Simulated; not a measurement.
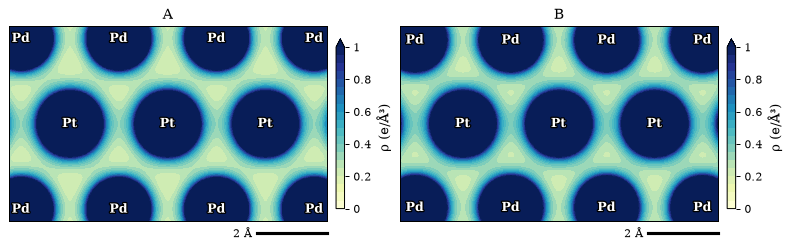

PdPt. The valence pseudo-density of two cells that differ in size, on the (11̄0) plane of each (indices in the axes of the calculation cell), at one length scale and on one colour scale: A has 16.0 Å³ an atom and B 15.1.

Space group R-3m; a cell that goes back to a database of computed crystals (as listed there, or changed since), not necessarily the ambient phase.

Level of theory: Kohn-Sham DFT of a periodic cell, PBE, built-in PAW.

In a PAW calculation such maps are meaningful between the atoms, not at the nuclei.

What does the compression do to the bonding and the properties?

Answer. From the larger cell to the smaller, the shortest Pd–Pt contact goes from 2.84 to 2.78 Å, and the density at its midpoint from 0.3 to 0.33 e/Å³; Pd–Pd goes from 2.82 to 2.77 Å, and the density at its midpoint from 0.26 to 0.29 e/Å³; Pt–Pt goes from 2.82 to 2.77 Å, and the density at its midpoint from 0.34 to 0.38 e/Å³; the pressure goes from −7 to 4.4 GPa.

Timing: of two timed runs behind this (PBE single point; inputs of 2 atoms), the shorter took 4.3 s of wall time and the longer 5.5 s, on one thread of Intel Xeon at 2.3 GHz. The hosts were shared, so the times are rough. The program was a development build.
